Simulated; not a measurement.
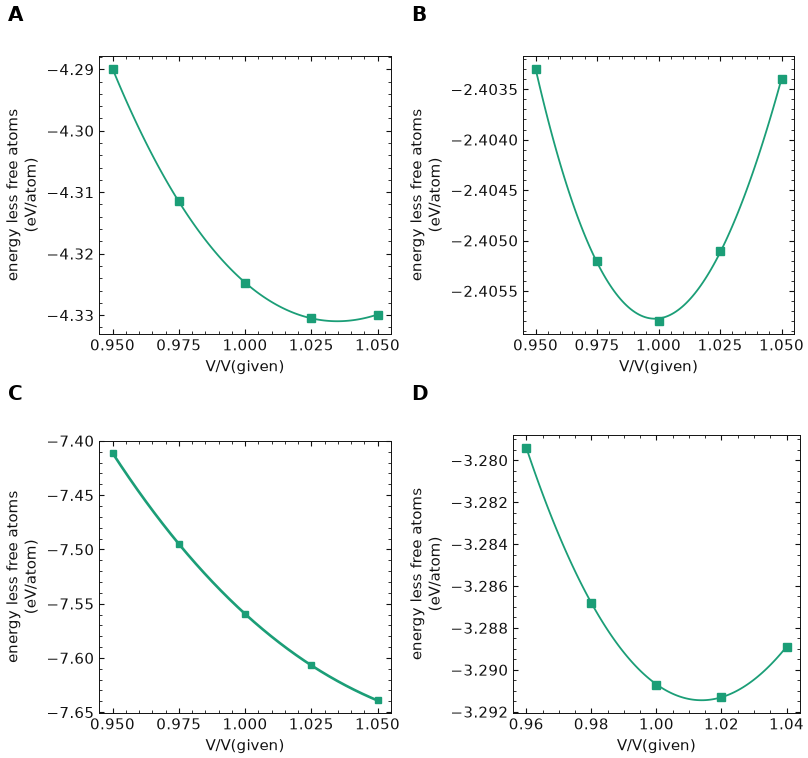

Each panel shows the energy less free atoms against V/V(given) for one of these solids: HfPt, Pm-3m (No. 221), 16.8 Å³/atom; KH, Fm-3m (No. 225), 23.1 Å³/atom; LaZn, Pm-3m (No. 221), 26.4 Å³/atom; ZnO, Fm-3m (No. 225), 9.8 Å³/atom.

How it was computed, with an electronic-structure code: periodic Kohn-Sham DFT of a crystal at fixed atoms, scaled to the stated factor times the given cell; pressure positive in compression, energy less spherical unpolarised free atoms. Level: PBE.

> Match the panels to the solids.

A is ZnO (energy less free atoms from −4.3305 eV/atom to −4.2899 eV/atom, V0 10.14 Å³/atom, B0 165 GPa); B is KH (energy less free atoms from −2.4058 eV/atom to −2.4033 eV/atom, V0 23.11 Å³/atom, B0 13.4 GPa); C is HfPt (energy less free atoms from −7.6392 eV/atom to −7.4112 eV/atom); D is LaZn (energy less free atoms from −3.2913 eV/atom to −3.2794 eV/atom, V0 26.73 Å³/atom, B0 47.7 GPa).

For HfPt, limits of the calculation: no spin-orbit coupling on heavy atoms; the volumes run don't bracket the minimum of the energy, so any equilibrium value is extrapolated.

For LaZn, limits of the calculation: no spin-orbit coupling on heavy atoms.

Time and hardware: 20 timed runs behind this (inputs of 2 atoms) took 1 to 27 s of wall time each (median 6.8 s), on one thread of Intel Xeon 6975P-C (Granite Rapids) or Intel Xeon Platinum 8259CL (Skylake/Cascade Lake), where recorded. Some hosts were shared with other jobs. The program was a development build.
